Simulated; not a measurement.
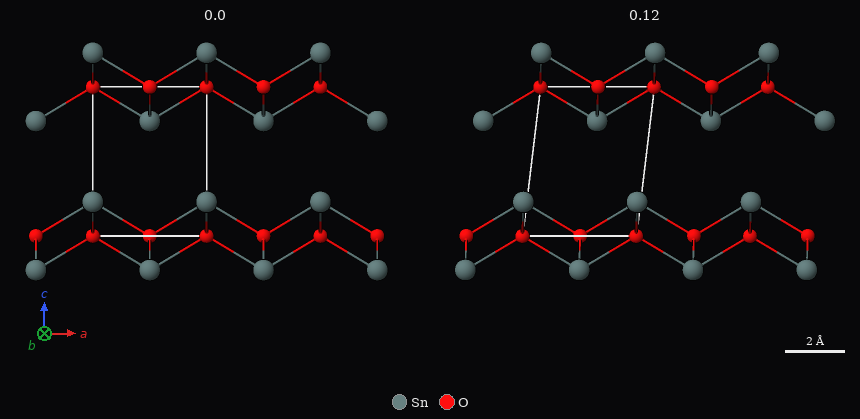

Crystalline SnO (set up in P4/nmm), under shear of c along a (cell held, atoms relaxed), with energies (extrapolated to zero smearing) counted from the relaxed crystal, which is the row at zero. The picture shows the first and the last member. The picture is a ball-and-stick view of the cell of the calculation, repeated 2 × 1 × 1 with one cell outlined, seen along the b axis.

Computed with an electronic-structure code: DFT PBE, scalar-relativistic, plane waves, PAW. (plane-wave cutoff 420 eV; k-point mesh 10 × 10 × 8; occupations gaussian; smearing width 0.01 eV; no spin polarisation; atoms relaxed in a fixed cell; force threshold 0.008 eV/Å)

```
strain  energy (meV/atom)  a (Å)  c (Å)
   0.0               0.00  3.868  5.066
  0.02               0.44  3.868  5.067
  0.04               1.74  3.868  5.070
  0.06                  ?      ?      ?
  0.08               6.91  3.868  5.082
  0.12              15.37  3.868  5.103
```

Question: Estimate the missing row from the others, and compare with the calculation.

Answer: A parabola through three neighbouring rows (0.02, 0.04, 0.08) gives, with Lagrange weights, (−0.3333)(0.44) + (1.0000)(1.74) + (0.3333)(6.91) = 3.90 meV/atom. The calculation gives 3.90 meV/atom (a = 3.868 Å, c = 5.075 Å). The estimate is right to the digits shown.

The whole series:

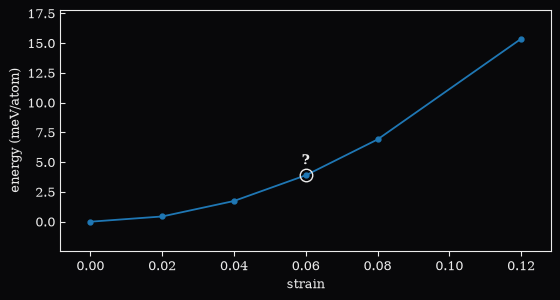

Whether another phase lies lower wasn't checked.

Limits of the set-up: without a dispersion correction the spacing of layers or molecules that only dispersion holds together is unreliable.

Wall time of the runs with 4 atoms in the input, where recorded: PBE single point, 6.8 s; PBE relaxation (5 runs), 63 s to 1.7 min each. They ran on one thread of Intel Xeon Platinum 8488C (Sapphire Rapids). Launch command: `dft run input.yaml --threads 1 --pin off --max-ram 2560MiB --backend cpu --events-out ev --progress --plain --runs-dir out`. The times give a sense of scale, and aren't a controlled comparison. The hosts were shared, and the program was a development build.
